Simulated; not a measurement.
Zr$_{12}$HCO$_{24}$F$_{3}$ (slab)

```cif
data_structure
_symmetry_space_group_name_H-M 'P 1'
_symmetry_Int_Tables_number 1
_cell_length_a 7.1949
_cell_length_b 7.1949
_cell_length_c 26.9132
_cell_angle_alpha 90.000
_cell_angle_beta 90.000
_cell_angle_gamma 120.000
_cell_volume 1206.55
loop_
_atom_site_label
_atom_site_type_symbol
_atom_site_fract_x
_atom_site_fract_y
_atom_site_fract_z
_atom_site_occupancy
O1 O 0.50000 0.50000 0.29725 1
O2 O 0.50000 0.00000 0.29725 1
O3 O 0.00000 0.50000 0.29725 1
O4 O 0.00000 0.00000 0.29725 1
Zr1 Zr 0.33333 0.16667 0.32454 1
Zr2 Zr 0.33333 0.66667 0.32454 1
Zr3 Zr 0.83333 0.16667 0.32454 1
Zr4 Zr 0.83333 0.66667 0.32454 1
O5 O 0.66667 0.33333 0.35182 1
O6 O 0.66667 0.83333 0.35182 1
O7 O 0.16667 0.33333 0.35182 1
O8 O 0.16667 0.83333 0.35182 1
O9 O 0.83333 0.66667 0.40639 1
O10 O 0.83333 0.16667 0.40639 1
O11 O 0.33333 0.66667 0.40639 1
O12 O 0.33333 0.16667 0.40639 1
Zr5 Zr 0.66672 0.33329 0.43358 1
Zr6 Zr 0.66688 0.83348 0.43339 1
Zr7 Zr 0.16653 0.33312 0.43339 1
Zr8 Zr 0.16654 0.83346 0.43333 1
O13 O 0.99802 0.49901 0.46107 1
O14 O 0.99986 0.00010 0.46173 1
O15 O 0.50108 0.49898 0.46086 1
O16 O 0.50101 0.00197 0.46106 1
O17 O 0.16882 0.83130 0.51346 1
O18 O 0.16968 0.33824 0.51346 1
O19 O 0.66175 0.83038 0.51348 1
O20 O 0.66638 0.33355 0.51473 1
Zr9 Zr 0.00194 0.50129 0.54113 1
Zr10 Zr 0.99969 0.00036 0.54185 1
Zr11 Zr 0.49943 0.50054 0.54084 1
Zr12 Zr 0.49869 0.99807 0.54114 1
O21 O 0.33289 0.66698 0.57197 1
O22 O 0.32856 0.16436 0.57069 1
O23 O 0.83573 0.67145 0.57067 1
O24 O 0.83612 0.16408 0.57005 1
F1 F 0.88026 0.41479 0.66878 1
C1 C 0.76867 0.22267 0.69165 1
F2 F 0.88050 0.11847 0.68823 1
F3 F 0.57832 0.10574 0.66836 1
H1 H 0.74196 0.24607 0.73087 1
```

Relaxed with some atoms held in place (force components of up to 0.9 eV/Å remain on those).

These are results of DFT PBE+D3(BJ), scalar-relativistic, plane waves, PAW, not measurements.

> What can the converged valence pseudo-density and electron localisation function tell about the bonding?

C–H (1.10 Å): the density is about 2.2 e/Å³ at the midpoint; the ELF is about 1 at the midpoint; a covalent bond by its length.
C–F (1.35 Å): ρ at the midpoint is about 2.4 e/Å³; the ELF peaks at about 0.80 between the atoms; a polar covalent bond.
Zr–O (2.15 Å): ρ is about 0.6 e/Å³ halfway; the ELF peaks at about 0.85 in the valence shell of O, 0.6 Å from its nucleus, and drops to about 0.25 between the two atoms: no localised pair shows between them.
Zr–O (2.20 Å): ρ at the midpoint is about 0.54 e/Å³; the ELF peaks at about 0.85 in the valence shell of O, 0.6 Å from its nucleus, and drops to about 0.20 between the two atoms (no localised pair shows between them).

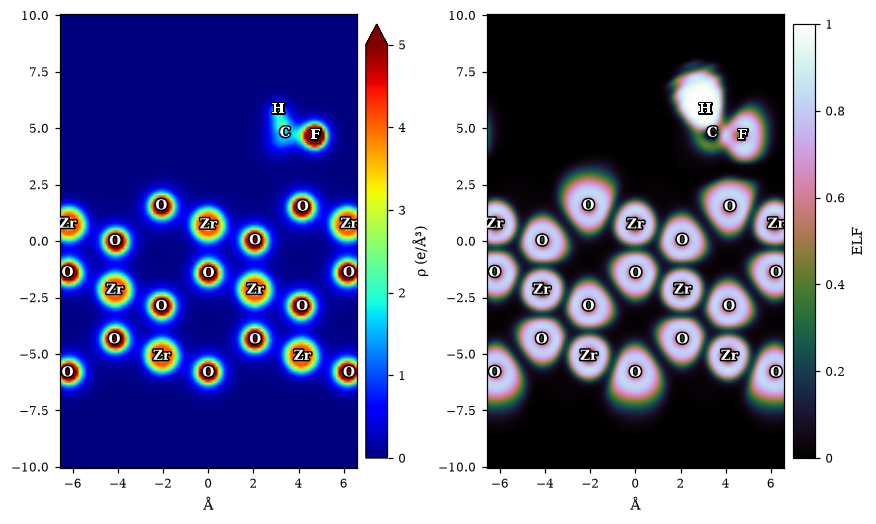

Computed valence pseudo-density and electron localisation function on the (110) plane of the calculation cell, a cut from vacuum to vacuum, in this order. 

Core electrons are frozen (PAW), and the valence fields are smoothed inside the atomic spheres.

The PBE+D3(BJ) relaxation behind this (41 atoms in its input) took 6.8 min (wall time) on 8 threads of Arm Neoverse V2, with a peak memory of 5 GiB. The command was `dft run input.yaml --threads 8 --pin off --max-ram 20480MiB --backend cpu --events-out ev --progress --plain --runs-dir out`. The host was shared, and the program was a development build.
